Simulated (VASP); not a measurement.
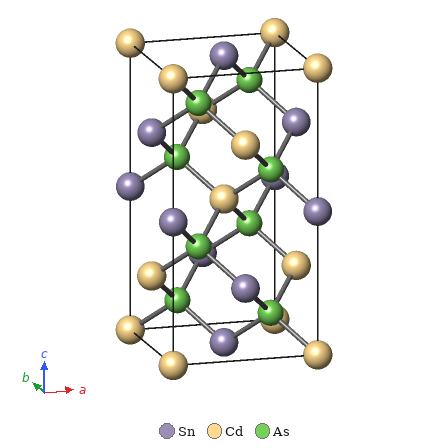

System: CdSnAs₂, space group I-42d (No. 122). The picture shows the conventional cell.

Input of the run:
```
SYSTEM = CdSnAs2
PREC = Accurate ; ENCUT = 520
EDIFF = 1E-6 ; ISMEAR = 0
SIGMA = 0.02 ; LREAL = .False.
LASPH = .True. ; NELM = 60
ALGO = Normal ; ISIF = 2
LWAVE = .False. ; LCHARG = .False.
GGA = PS ; KPAR = 4
```

Launched with:
```bash
cat potpaw_PBE.64/Sn_d/POTCAR potpaw_PBE.64/Cd/POTCAR potpaw_PBE.64/As/POTCAR > POTCAR
mpirun -np 4 vasp_std > vasp.out
```

Method: plane-wave DFT, no spin polarisation; energies at scaled volumes of the given cell, shape and fractions fixed, counted from the fit's minimum, third-order Birch-Murnaghan fit (VASP 6.6.1). Level: PBEsol.

k mesh 6×6×6; occupations Gaussian; smearing width 0.02 eV; potentials VASP PAW PBE potentials, recommended; wave cutoff 520 eV.

Describe the result: the energy and pressure against volume. The volume takes the values 26.92, 27.48, 28.04, 28.60, 29.16 Å³/atom.

A third-order Birch–Murnaghan fit gives V0 = 28.05 Å³/atom, B0 = 55.2 GPa and B′ = 4.7. The energy is 8.55 meV/atom at volume 26.92 Å³/atom and 7.01 meV/atom at 29.16 Å³/atom; the lowest computed point is at volume 28.04 Å³/atom (0.00 meV/atom), and no other minimum shows among the points. The pressure falls from 2.49 GPa at volume 26.92 Å³/atom to −1.97 GPa at 29.16 Å³/atom, and changes sign near 28.05 Å³/atom.

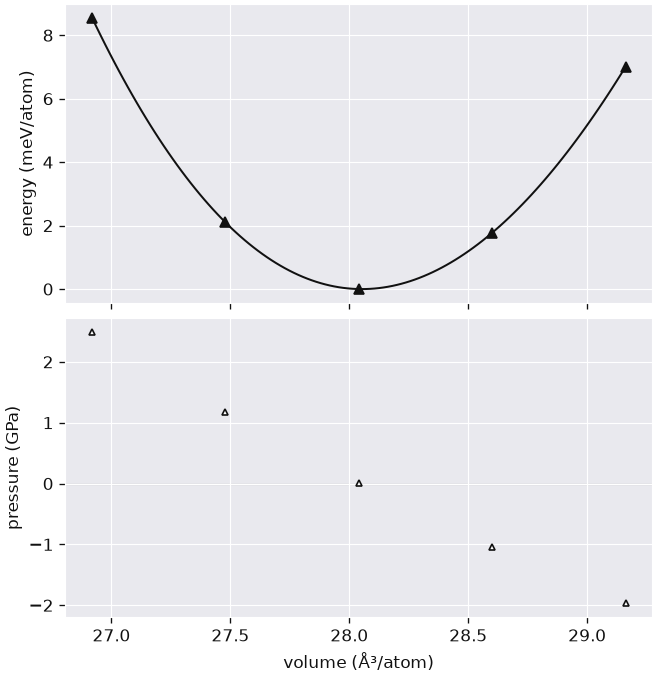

Caveats: the atomic fractions, and in a volume scan the shape, are frozen while scaling, which makes layered, chain and framework solids too stiff.

Cost: 6 timed runs behind this (PBEsol equation of state; inputs of 8 atoms) took 81 s to 7 min of wall time each (median 85 s), on 4 MPI ranks of AMD EPYC 9R45 (Zen 5). The hosts were shared with other jobs, which can slow a run.
